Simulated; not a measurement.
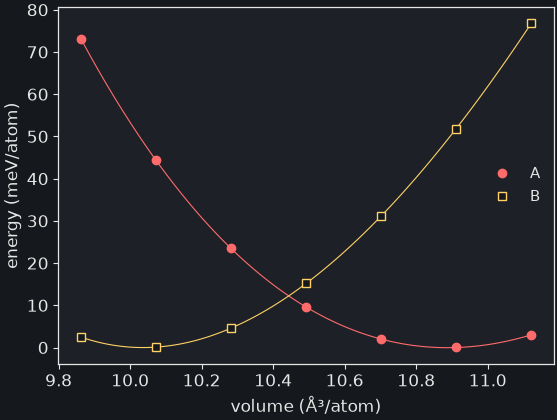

The figure compares two calculations of the energy against volume, each curve from its own zero. The first is for Ni, space group Fm-3m (No. 225).

The cell holds 1 atom.

Computed with an electronic-structure code: plane-wave DFT, collinear spins; energies at scaled volumes of the given cell, shape and fractions fixed, counted from the fit's minimum, third-order Birch-Murnaghan fit. Level: LDA, collinear spin.

- k mesh: 13×13×13
- occupations: Fermi–Dirac
- smearing width: 0.05 eV
- potentials: built-in PAW
- wave cutoff: 420 eV
- density cutoff: 1680 eV

In the second, the level changes from LDA to PBE.

Question: Which of A and B is the second calculation, and what did the change do?

Answer: A. The equilibrium volume rises from 10.04 to 10.89 Å³/atom (+8.5 %) and the bulk modulus falls from 256 to 200 GPa (−22 %). As usual, the local density approximation binds more tightly than this gradient-corrected functional.

V0 and the bulk modulus come from third-order Birch–Murnaghan fits.

Wall times: PBE single point (7 runs), 1.4 to 2.1 s each; LDA single point (7 runs), 1.5 to 1.8 s each; LDA equation of state, 12 s; PBE equation of state, 12 s. They ran on 2 threads of Arm Neoverse V2. This isn't a like-for-like benchmark. The hosts were shared, and the program was a development build.
